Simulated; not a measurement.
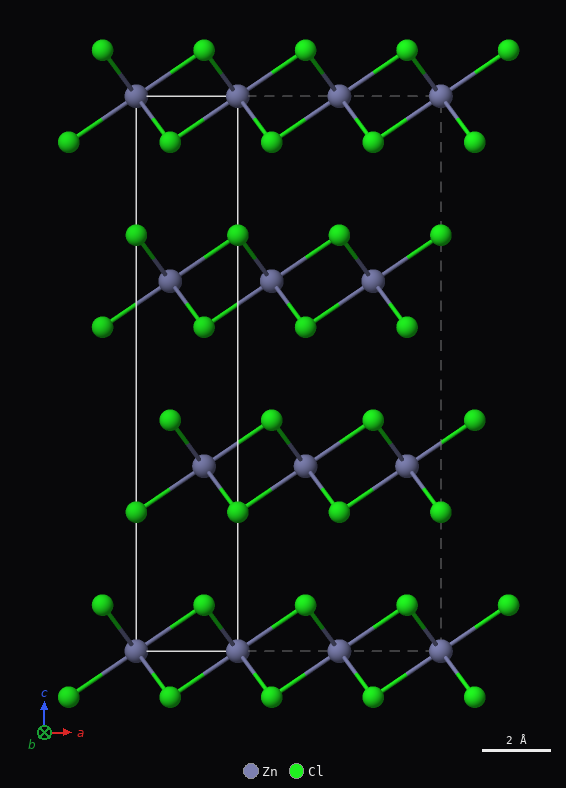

We look at a ball-and-stick model of the crystal along the b axis. The structure is repeated 3×2×1 times; solid lines mark one conventional unit cell. A few atoms beyond the faces are included.

The lattice constants are a = 3.496 Å, b = 3.496 Å, c = 16.551 Å, α = 90.00°, β = 90.00°, γ = 120.00°.

The composition is ZnCl₂.

Which Bravais lattice does it have?

Answer. Rhombohedral (trigonal R) lattice; the crystal system is trigonal.

How many neighbours does Zn have, and of what kind?

Answer. Six Cl in an octahedral arrangement at about 2.4 Å.

In how many dimensions do the bonds extend?

Answer. The contacts within bonding distance build ZnCl2 layers parallel to (001).

The model was built from a structure based on an entry of the Crystallography Open Database. It was relaxed at fixed volume with DFT PBE+D3(BJ), scalar-relativistic, plane waves, PAW.

Run time: the PBE+D3(BJ) fixed-volume relaxation behind this (3 atoms in its input) took 24 s of wall time on one thread of Arm Neoverse V1. The host was shared with other jobs. The program was a development build.
